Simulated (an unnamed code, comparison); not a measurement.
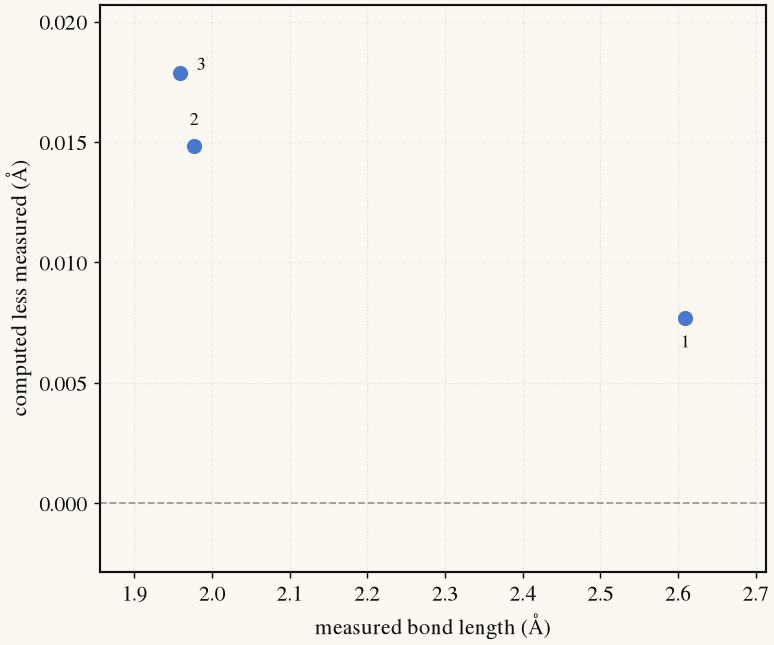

Caption: Comparison of calculated and measured values of the bond length for CaCu₃Ti₄O₁₂ (cubic ordered perovskite), space group Im-3 (No. 204). The deviations are plotted against the measured values. Points: 1 = Ca-O no.3; 2 = Cu-O no.1; 3 = Ti-O no.2.

The measurement: synchrotron powder XRD, Rietveld; powder.

The mean deviation, computed less measured, is 0.013 Å and the mean absolute deviation 0.013 Å; every computed value is too high. The largest miss is that of Ti-O no.2: 1.977 computed against 1.959 Å measured. The values, computed (measured): Ca-O no.3 2.617 (2.609); Cu-O no.1 1.992 (1.977); Ti-O no.2 1.977 (1.959).

Computed with the unnamed code: density functional and related methods for the ideal system with static nuclei, beside a published experiment.

- measurement temperature: 300 K
- method: PBE+U
- wave cutoff: 420 eV
- k mesh: 4x4x4

Keep in mind: about the measurement of Cu-O no.1: paper prints multiplicity x2, whereas the square-planar coordination has four equal short bonds; same square-planar Cu–O bond; four equal bonds by symmetry, despite the printed multiplicity.

Notes kept with the whole set of runs made for this paper; some concern runs or levels that aren't shown here:
- Several PBE runs start on purpose from the saved state of the run before and warn of a different spin seed; their moments stay within 0.005 μB of the ground state's.
- Several PBE+U runs start on purpose from the saved state of the run before and warn of a different spin seed; their moments stay within 0.005 μB of the ground state's.
- Under +U the open shells can settle in a state that is not the lowest; the run searched for lower states on a coarse mesh only.

Wall times with 20 atoms in the input, where recorded: PBE+U relaxation, 11 s on 8 threads of Intel Xeon 6975P-C (Granite Rapids); PBE cell relaxation, 75 s on 8 threads of AMD EPYC 7R43 (Zen 3). Launch command: `dft run input.yaml --threads 8 --pin off --max-ram 22528MiB --backend cpu --events-out ev --progress --plain --runs-dir out`. Each time covers all that its run computed. The hosts were shared, so the times are rough. The unnamed code was a development build.
